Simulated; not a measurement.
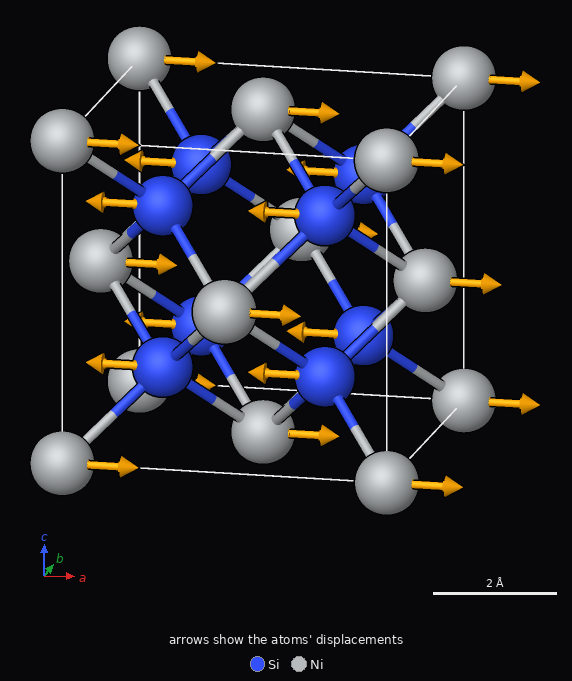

The lowest optical mode of a crystal of Si$_{2}$Ni, space group Fm-3m (No. 225), at the zone centre. Displacements are drawn as orange arrows; their common scale and sign are arbitrary. The picture is a ball-and-stick view of the conventional cell (4 times the calculation's cell), seen slightly off an axis. Lengths and directions refer to the drawn axes.

Computed with DFT PBE, scalar-relativistic, plane waves, PAW. Set-up: plane-wave cutoff 420 eV; k-point mesh 14 × 14 × 14; occupations fermi dirac; smearing width 0.15 eV; no spin polarisation.

The frequencies depend somewhat on the k-mesh and the smearing.

Is this crystal at a minimum with respect to the drawn distortion?

Answer. Yes: this softest mode has a real frequency, and so have all others here. That speaks for this wave vector alone: the rest of the zone isn't judged here. This is the T₁u mode (triply degenerate; one member of the set is drawn) at 296 cm⁻¹, the lowest optical level, infrared-active by symmetry. The Si sublattice moves against the Ni sublattice, along a; the kinetic energy is shared as Si 51 %, Ni 49 %. In this calculation the crystal has no gap, so free carriers would screen its infrared response.

Time and hardware: the PBE phonon run behind this took 8.5 min on one thread of Intel Xeon at 2.5 GHz (Skylake/Cascade Lake), with a peak memory of 1.5 GiB. Launch command: `dft run input.yaml --threads 1 --pin off --max-ram 2560MiB --backend cpu --events-out ev --progress --plain --runs-dir out`. The host was shared with other jobs. The program was a development build.
